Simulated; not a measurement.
# Run report: ZrO₂, single-point calculation

System: ZrO₂ (Pmn2₁, 6 atoms in the cell).
Method: DFT PBEsol, scalar-relativistic, plane waves, PAW, PAW set soft_1, no spin polarisation.

The structure derives from an entry of the Crystallography Open Database. Figures and captions count atoms from 1; the log counts them from 0 in places.

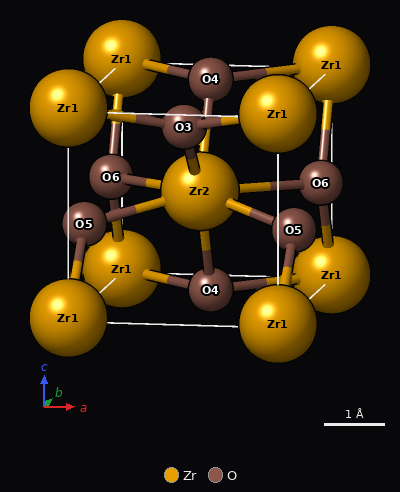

Fig. 1: The input geometry (ball-and-stick view of the cell of the calculation, set on other vectors, seen slightly off an axis; atoms are numbered from 1 in the order of the input). An atom can appear more than once, as a periodic image.

Key numbers:

- outcome: converged
- space group (tolerance 0.01 Å): Pmn2₁ (31)
- electrons treated: 48
- free energy: −10511.2453 eV
- Fermi energy: 13.138 eV
- gap on the k-point mesh: 3.64 eV
- pressure: 3.11 GPa
- largest force (length of the vector): 1.262 eV/Å
- hardware: 2 threads of Arm Neoverse V1, 24 GiB of memory available, shared host
- wall time: 14 s (CPU time 27 s)
- peak memory: 0.4 GiB

Notes:

The program warns: the PAW datasets were made with another functional.

Input file:
```yaml
crystal:
  lattice:
    - [3.584447277, 0.0, 0.0]
    - [0.0, 3.584447277, 0.0]
    - [0.0, 0.0, 5.1787650256]
  atoms:
    - { symbol: Zr, position: [0.0177689588, 0.0, 0.0] }
    - { symbol: Zr, position: [0.5177689588, 0.5, 0.5] }
    - { symbol: O, position: [-0.1041164707, 0.5, 0.2012337778] }
    - { symbol: O, position: [0.0028015305, 0.5, 0.7012337778] }
    - { symbol: O, position: [0.3958835293, 0.0, 0.2987662222] }
    - { symbol: O, position: [0.5028015305, 0.0, 0.7987662222] }
basis:
  ecutwfc: 520.0
kpoints:
  mp_grid: { grid: [6, 6, 6] }
hamiltonian:
  xc: pbesol
  pseudopotentials: { kind: paw, paw: { folder: soft_1 } }
scf:
  occupations: { method: gaussian, width: 0.05 }
output:
  forces: true
  stress: true
  eigenvalues: true
  write_density: true
  write_potential: true
  elf: true
  volumetric_format: npy
```

Command:
```bash
dft run input.yaml --threads 2 --pin off --max-ram 4096MiB --backend cpu --events-out ev --progress --plain --runs-dir out
```

Log:
```
Warning: [file] the record states the generating functional pbe (its physics header spells it `PBE`), which answers neither for hamiltonian.xc's functional nor for the pbesol family's — results may be inconsistent (PPs are generated against a specific XC)
Warning: [file] the record states the generating functional pbe (its physics header spells it `PBE`), which answers neither for hamiltonian.xc's functional nor for the pbesol family's — results may be inconsistent (PPs are generated against a specific XC)
Engine: dft, aarch64-unknown-linux-gnu
Pseudopotentials: kind: paw
Pseudopotential: Zr, paw, valence charge 12, recommended cutoff 420 eV (normal), [file]
Pseudopotential: O, paw, valence charge 6, recommended cutoff 420 eV (normal), [file]
Functional definition: PBEsol
  exchange = pbesol_x
  correlation = pbesol_c
Crystal: 6 atoms, lattice volume = 66.538 Å³
Basis set: ecut = 520 eV, 1819 PW (Γ), exchange–correlation on 54×54×80 points (8 copies of the dense FFT grid, shifted against one another)
Bands: 30, of which v1, the nominal top of the filled ones, is band 24 counted from 1 (23 counted from 0)
Symmetry: 4 space group operations
Space group: Pmn21 (ITA 31), of the structure as read, at distance tolerance 4.1e-5 Å
k-points: 64 of 216 (time reversal used)
Non-local potential: Zr, projectors of the file, l = 0: 3, l = 1: 2, l = 2: 2, l = 3: 1
Non-local potential: O, projectors of the file, l = 0: 2, l = 1: 2, l = 2: 1
PAW form: soft (Blöchl's): semilocal exchange-correlation on the pseudo side does not see the compensation charge
PAW frozen core: Zr, regenerated for the run's functional, and the local potential with it (the file was generated under x = pbe(κ = 0.804, μ = 0.2195149727645171), c = pbe(β = 0.06672455060314922))
PAW frozen core: O, regenerated for the run's functional, and the local potential with it (the file was generated under x = pbe(κ = 0.804, μ = 0.2195149727645171), c = pbe(β = 0.06672455060314922))
PAW one-centre angular grid: Zr, 590 points (default); XC on 64 Gauss nodes
PAW one-centre angular grid: O, 110 points (default); XC on 64 Gauss nodes
Initial density: superposition of atomic densities (chi_scale 0.1, normalization cell, long waves kept (reshape's long-wave potential 0.00 eV rms))
Initial wavefunctions: pseudopotential atomic-orbital guess
Functional: x = pbesol(κ = 0.804, μ = 0.12345679012345678), c = pbesol(β = 0.046)
SCF iter   1: F=—  HF=-10511.420882 eV  |F-HF|=—  |Δ(HF+E_count)|=         —  Δρ=5.46e-2  dr2=1.70e0  ethr=3.10e-3  ⟨swp⟩=6.0  Hψ=8089  notcnv=0
preconditioner: auto → Resta (q_TF=auto, 2.584 Å⁻¹)  ε∞=4.2  [insulator: Δε(μ)=3.722 eV  Ē_g=16.866 eV  σ=0.050 eV  W_gap=1.00  n_scr=20 (ndim 8)  ℏωp=30.2 eV  f_vac=0.000  D(μ)=0.00/eV (n_scr^D=0)  ε∞_Penn≈4.2]
SCF iter   2: F=—  HF=-10511.291973 eV  |F-HF|=—  |Δ(HF+E_count)|=   1.29e-1  Δρ=3.21e-2  dr2=5.04e-1  ethr=3.10e-3  ⟨swp⟩=2.0  Hψ=2688  notcnv=0  defer=123
SCF iter   3: F=—  HF=-10511.271943 eV  |F-HF|=—  |Δ(HF+E_count)|=   2.00e-2  Δρ=1.52e-2  dr2=1.64e-1  ethr=1.05e-3  ⟨swp⟩=2.1  Hψ=2902  notcnv=0  defer=126
SCF iter   4: F=—  HF=-10511.241906 eV  |F-HF|=—  |Δ(HF+E_count)|=   3.00e-2  Δρ=3.07e-3  dr2=5.55e-3  ethr=3.42e-4  ⟨swp⟩=2.0  Hψ=3102  notcnv=0  defer=126
SCF iter   5: F=—  HF=-10511.245128 eV  |F-HF|=—  |Δ(HF+E_count)|=   3.22e-3  Δρ=7.53e-4  dr2=3.38e-4  ethr=1.16e-5  ⟨swp⟩=2.8  Hψ=2993  notcnv=0  defer=126
SCF iter   6: F=—  HF=-10511.245306 eV  |F-HF|=—  |Δ(HF+E_count)|=   1.77e-4  Δρ=6.19e-4  dr2=2.08e-4  ethr=7.04e-7  ⟨swp⟩=2.0  Hψ=2813  notcnv=0  defer=126
SCF iter   7: F=—  HF=-10511.245273 eV  |F-HF|=—  |Δ(HF+E_count)|=   3.25e-5  Δρ=1.24e-4  dr2=7.64e-6  ethr=4.33e-7  ⟨swp⟩=2.0  Hψ=2695  notcnv=0  defer=126
SCF iter   8: F=—  HF=-10511.245308 eV  |F-HF|=—  |Δ(HF+E_count)|=   3.45e-5  Δρ=1.62e-5  dr2=8.66e-8  ethr=2.08e-10  ⟨swp⟩=12.4  Hψ=14706  notcnv=0
SCF iter   9: F=-10511.245308 eV  HF=-10511.245308 eV  |F-HF|=1.11e-9  |Δ(HF+E_count)|=   1.85e-7  Δρ=2.26e-6  dr2=2.31e-9  ethr=1.81e-10  ⟨swp⟩=6.3  Hψ=11496  notcnv=0
SCF 1 converged in 9 iterations: F = -10511.245308 eV  dr2 = 2.31e-9
  greatest PAW one-centre occupation: 0.996 electrons in one spin orbital (limit 2), on the Zr atom at site 0 (counted from 0), in its partial waves of l = 0
SCF converged after 9 iterations
Free energy (F): -10511.245308 eV
Harris-Foulkes:  -10511.245308 eV  (|F-HF|=1.11e-9)
Internal energy: -10511.245308 eV  (E = F + TS)
E sigma→0 (E₀):  -10511.245308 eV
Fermi energy:    13.138208 eV
--- Per-component energies (eV) ---
  E_band       = -139.438303
  E_kinetic    = 1311.333146
  E_local      = -2270.325250  (includes V_loc(G=0)·N_el)
  E_nonlocal   = 358.458424
  E_hartree    = 778.652804
  E_xc         = -594.387370
  E_vxc        = -733.310420  (∫ρ·V_xc dr)
  E_paw        = -6446.615674  (= ΣΔE_a)
  E_vpaw       = -362.902121  (= ΣTr[D̂ρ^β])
  E_aug_tail   = 0.000827  (compensation charges beyond the density's cutoff)
  E_ewald      = -3648.834809
  E_core_change = 0.472594  (= ΣΔE_core)
  E_smearing   = -0.000000  (= −TS)
  E_closure    = 0.000000  (closes the sum)
  Σ components = -10511.245308   (vs F -10511.245308, Δ=0.00e0)
--- Forces (eV/Å), atoms counted from 1 ---
  atom   1  Zr    -0.75479882     0.00000000    -0.74393664
  atom   2  Zr    -0.75479882     0.00000000     0.74393664
  atom   3  O      0.67718136     0.00000000    -1.06480433
  atom   4  O      0.07759580     0.00000000     0.34117083
  atom   5  O      0.67718136     0.00000000     1.06480433
  atom   6  O      0.07759580     0.00000000    -0.34117083
  max |Σ_I F_I| component: 4.33e-5 eV/Å
--- Stress (GPa, compression-positive) ---
        9.102881       0.000000       0.000000
        0.000000      -1.838184       0.000000
        0.000000       0.000000       2.052184
  P = ⅓ Tr σ = 3.1056 GPa (31.056 kbar)
--- Band table (eV; the first three rows and the last of 64) ---
  k-point 0: bands = ["-35.9755", "-35.9142", "-14.6975", "-14.1546", "-14.0547", "-13.9376", "-13.9334", "-13.8817", "-6.3261", "-4.9419", "-4.2508", "-4.1913", "6.0967", "6.5945", "6.6957", "6.8537", "8.6142", "8.6428", "9.3049", "9.7919", "10.4989", "10.9978", "11.0735", "11.3184", "15.6026", "15.8423", "16.4139", "16.5444", "17.7381", "17.9705"]
  k-point 1: bands = ["-35.9714", "-35.9183", "-14.6537", "-14.1409", "-14.0434", "-13.9955", "-13.9491", "-13.8933", "-6.1937", "-4.8952", "-4.4186", "-4.2260", "6.3340", "6.4881", "6.7765", "7.2484", "8.1348", "8.3941", "9.6409", "9.9402", "10.2183", "10.8012", "11.0361", "11.2555", "15.7079", "15.8688", "16.3772", "16.5726", "17.9573", "18.1593"]
  k-point 2: bands = ["-35.9602", "-35.9295", "-14.5302", "-14.1498", "-14.1036", "-14.0125", "-13.9874", "-13.9249", "-5.8332", "-4.8389", "-4.7381", "-4.3693", "6.5753", "6.9957", "7.0093", "7.4571", "7.9179", "8.0044", "9.0772", "9.8861", "10.1458", "10.5227", "11.1101", "11.2067", "15.8454", "15.9506", "16.4160", "16.6039", "18.2188", "18.7748"]
  k-point 63: bands = ["-35.9096", "-35.9096", "-14.4944", "-14.4944", "-14.3994", "-14.3994", "-14.1041", "-14.1041", "-4.6490", "-4.6490", "-4.4215", "-4.4215", "6.8357", "6.8357", "7.0951", "7.0951", "9.0054", "9.0054", "9.4539", "9.4539", "10.1776", "10.1776", "11.1093", "11.1093", "16.5138", "16.5138", "16.8236", "16.8236", "17.6652", "17.6652"]
```

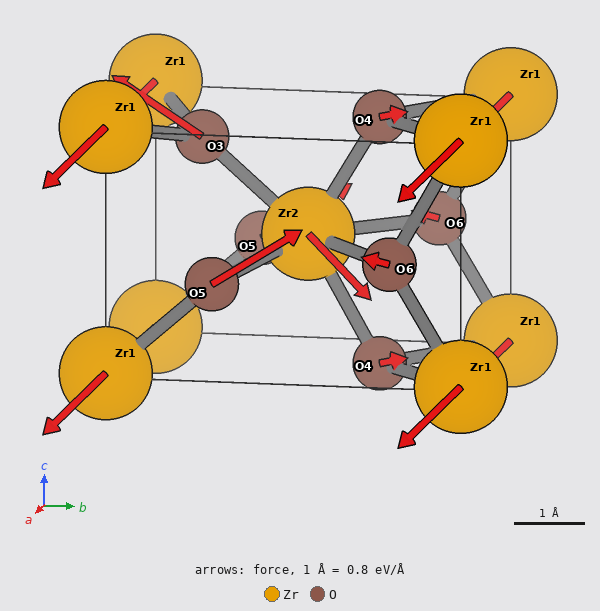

Fig. 2: Forces on the atoms as red arrows (ball-and-stick view of the cell of the calculation, set on other vectors, seen slightly off an axis; atoms are numbered from 1 in the order of the input). The largest act on O3, O5 (1.26 eV/Å); Zr1, Zr2 (1.06 eV/Å). The geometry is not a stationary point of this energy.

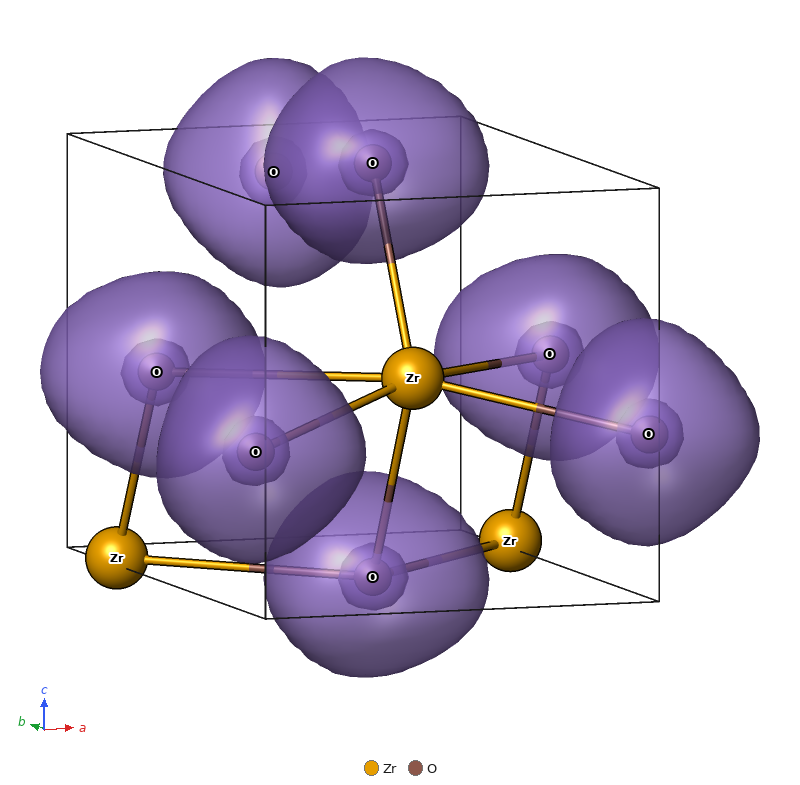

Fig. 3: Isosurface of the ELF at 0.6 (purple), seen slightly off an axis. Only the valence region is drawn (cores and ρ < 0.01 e/Å³ removed). Sticks mark near contacts. The outline is the cell set on symmetry axes. Profiles from the grid: Zr–O (2.03 Å): the ELF peaks at about 0.80 in the valence shell of O, 0.6 Å from its nucleus, and drops to about 0.25 between the two atoms. Zr–O (2.12 Å): the ELF peaks at about 0.85 in the valence shell of O, 0.6 Å from its nucleus, and drops to about 0.20 between the two atoms. The fields are those of the smooth PAW valence density.

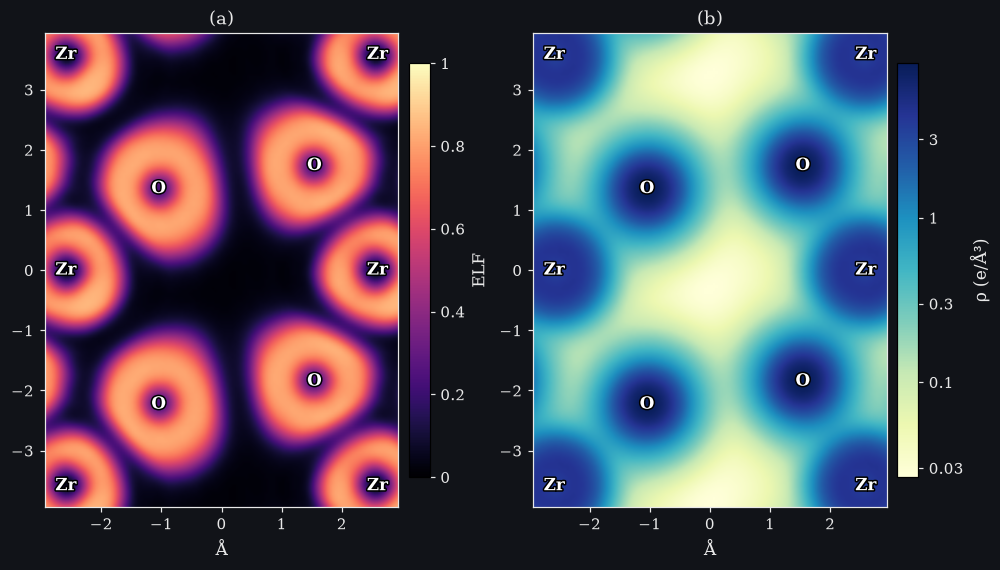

Fig. 4: (a) ELF; (b) valence pseudo-density on the (100) plane of the conventional cell. Atoms in the plane: Zr and O. Zr–O (2.03 Å): ρ is about 0.83 e/Å³ halfway; the ELF peaks at about 0.80 in the valence shell of O, 0.6 Å from its nucleus, and drops to about 0.25 between the two atoms. Zr–O (2.12 Å): ρ is about 0.65 e/Å³ halfway; the ELF peaks at about 0.85 in the valence shell of O, 0.6 Å from its nucleus, and drops to about 0.20 between the two atoms. Away from the nuclei the density in this plane falls to 0.03 e/Å³ at its lowest. The strong features right at Zr lie inside the PAW spheres (semicore, d or f shells) and say nothing about bonding.
